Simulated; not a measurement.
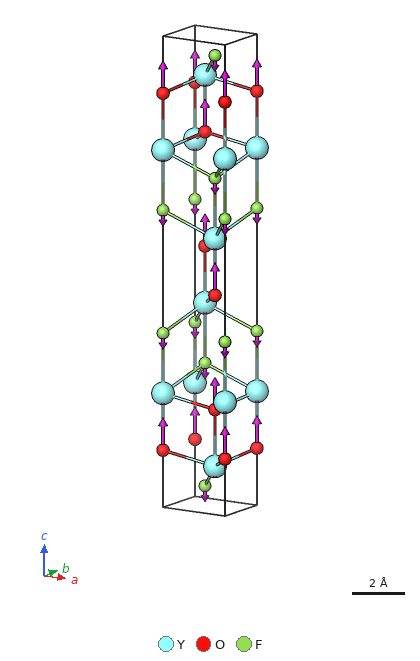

One vibrational mode of solid YOF at the zone centre. The purple arrows are the displacements of the atoms (eigenvector over the root of the mass), of arbitrary overall length and sign. The picture is a ball-and-stick view of the conventional cell (3 times the calculation's cell), seen slightly off an axis. Lengths and directions refer to the drawn axes.

These are results of an electronic-structure code, DFT LDA, scalar-relativistic, plane waves, PAW, not measurements. Set-up: plane-wave cutoff 420 eV; k-point mesh 6 × 6 × 6; occupations fixed; no spin polarisation.

Frequencies are those without the non-analytic (LO–TO) term.

Question: Give the symmetry, activity and frequency of this mode.

Answer: This is the A₂u mode at 492 cm⁻¹, the highest optical level, infrared-active by symmetry. The O sublattice moves against the F and Y sublattices, along c; it stretches short O–Y bonds (2.24 Å); the kinetic energy is shared as O 80 %, F 16 %, Y 4 %. Its infrared intensity is 5.2 (D/Å)²/amu.

Timing: the LDA phonon run behind this took 51 s on 2 threads of AMD EPYC 9R45 (Zen 5), with a peak memory of 0.98 GiB. The command was `dft run input.yaml --threads 2 --pin off --max-ram 7168MiB --backend cpu --events-out ev --progress --plain --runs-dir out`. The host was shared, and the program was a development build.
